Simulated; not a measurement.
A series of calculations on CaO

## 1. Scan

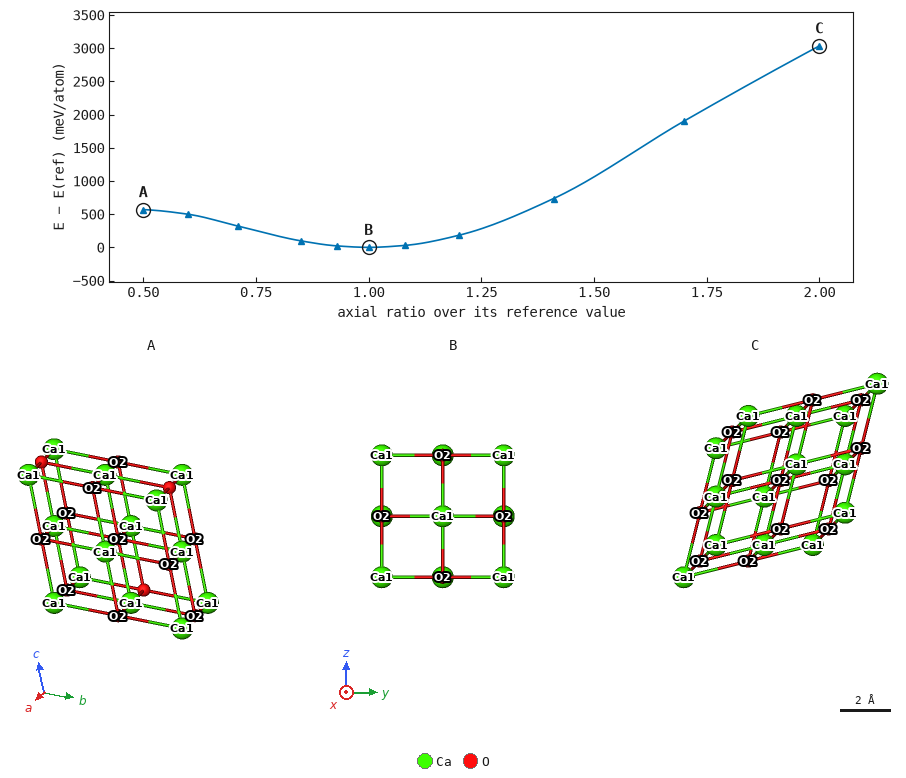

Energy scan for solid CaO (Fm-3m), in which the ratio of the cell's length along [111] to its lengths across, counted as 1 for the reference, is changed at fixed volume (a trigonal path), with the atoms kept at their fractional coordinates. x, y and z are the Cartesian axes of the input. The lettered frames are marked on the plot. A ball-and-stick model of the conventional cell (4 times the calculation's cell), seen along the a axis. Lengths and directions refer to the drawn axes.

Theory: DFT PBE, scalar-relativistic, plane waves, PAW. Settings: plane-wave cutoff 420 eV; k-point mesh 10 × 10 × 10; occupations gaussian; smearing width 0.05 eV; no spin polarisation. Energies (free energies at the smearing named) are counted from the cell as listed in its source, which wasn't relaxed.

Read off the main features of the energy profile.

Of the computed points the lowest is at the relative ratio 1.00, 0 meV/atom. The unrelaxed reference is under a pressure of −4.0 GPa. The distortion takes the space group from Fm-3m to R-3m, except for Pm-3m at 0.50. At the relative ratio 2.00 the cell of the drawing goes a 4.898 → 5.498 Å, b 4.898 → 5.498 Å, c 4.898 → 5.498 Å, α 90.0° → 60.0°, β 90.0° → 60.0°, γ 90.0° → 60.0°. The band gap on the mesh, 3.66 eV in the reference, closes at 1.70, 2.00.

## 2. Scan

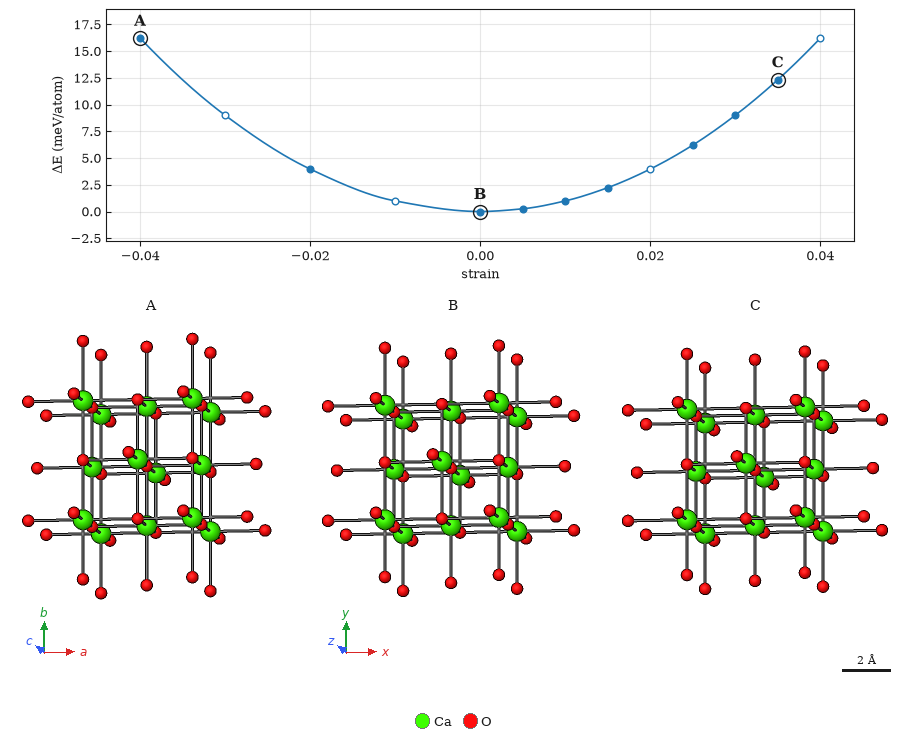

Energy scan for a crystal of CaO (Fm-3m), in which the cell is strained along x and oppositely along y, with the atoms kept at their fractional coordinates. x, y and z are the Cartesian axes of the input. The lettered frames are marked on the plot. Hollow markers are points alike by symmetry, not computed again. Style: ball-and-stick. Shown: the conventional cell (4 times the calculation's cell), along the c axis, with a slight tilt. Lengths and directions refer to the drawn axes.

The calculation used DFT PBE, scalar-relativistic, plane waves, PAW. (plane-wave cutoff 420 eV; k-point mesh 8 × 8 × 8; occupations gaussian; smearing width 0.05 eV; no spin polarisation). Energies (free energies at the smearing named) are counted from the cell as listed in its source, which wasn't relaxed.

### What does the scan show?

The lowest computed point lies at the strain 0.00 (0.0 meV/atom). The unrelaxed reference is under a pressure of −4.0 GPa. The distortion takes the space group from Fm-3m to Fmmm. At the strain −0.04 the cell of the drawing goes a 4.898 → 4.702 Å, b 4.898 → 5.094 Å.

## 3. Energy map

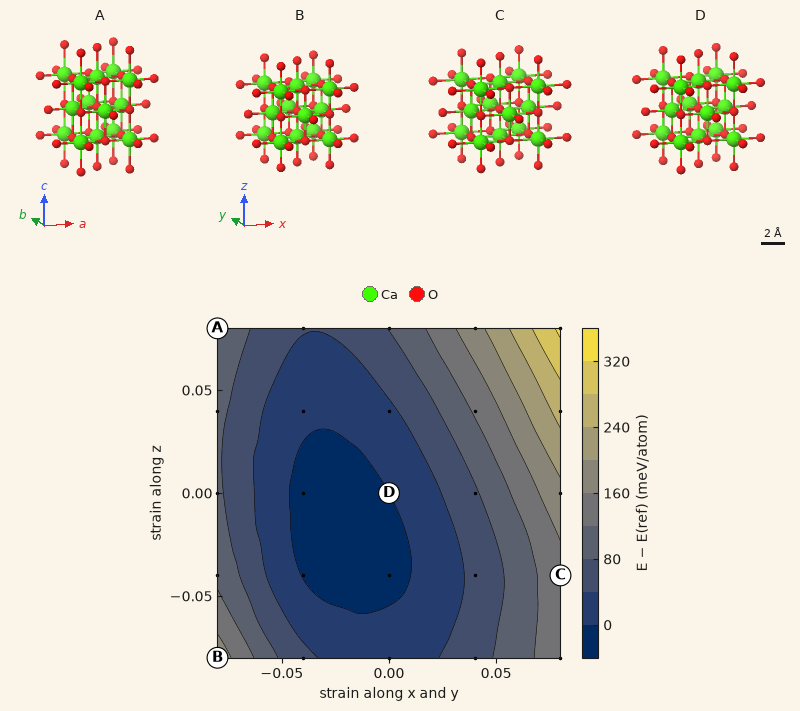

A scan of crystalline CaO (Fm-3m): the cell is strained equally along x and y and separately along z, with the atoms kept at their fractional coordinates. x, y and z are the Cartesian axes of the input. The map is interpolated between the computed points (dots). The lettered frames are marked on it. Style: ball-and-stick. Shown: the conventional cell (4 times the calculation's cell), slightly off an axis. Lengths and directions refer to the drawn axes.

These are results of DFT r2SCAN, scalar-relativistic, plane waves, PAW, not measurements. Set-up: plane-wave cutoff 500 eV; k-point mesh 8 × 8 × 8; occupations gaussian; smearing width 0.05 eV; no spin polarisation. Energies (free energies at the smearing named) are counted from the cell as listed in its source, which wasn't relaxed.

Where is the lowest point of the map, and what else does it tell?

Answer. In pairs of (strain along x and y; strain along z): the lowest computed points lie at (−0.040, 0.000), (0.000, −0.040) (−9 meV/atom), the highest at (0.080, 0.080) (329 meV/atom). The valley is tilted: raising the in-plane strain is made harder by raising the strain along z. Over the ranges scanned the energy rises more along the first axis, the in-plane strain. The pressure runs from −18.2 GPa at (0.080, 0.080) to 32.6 GPa at (−0.080, −0.080). The frames lie at A (−0.080, 0.080): 110 meV/atom, B (−0.080, −0.080): 183 meV/atom, C (0.080, −0.040): 148 meV/atom, D (0.000, 0.000): 0 meV/atom.

Wall times with 2 atoms in the input, where recorded: PBE single point (20 runs), 0.7 to 3.5 s each on one thread of Arm Neoverse V2; r2SCAN single point (25 runs), 1.7 to 4.8 s each on one thread of Arm Neoverse V1. Launch command: `dft run input.yaml --threads 1 --pin off --max-ram 2560MiB --backend cpu --events-out ev --progress --plain --runs-dir out`. Each time covers all that its run computed. The hosts were shared, and the program was a development build.
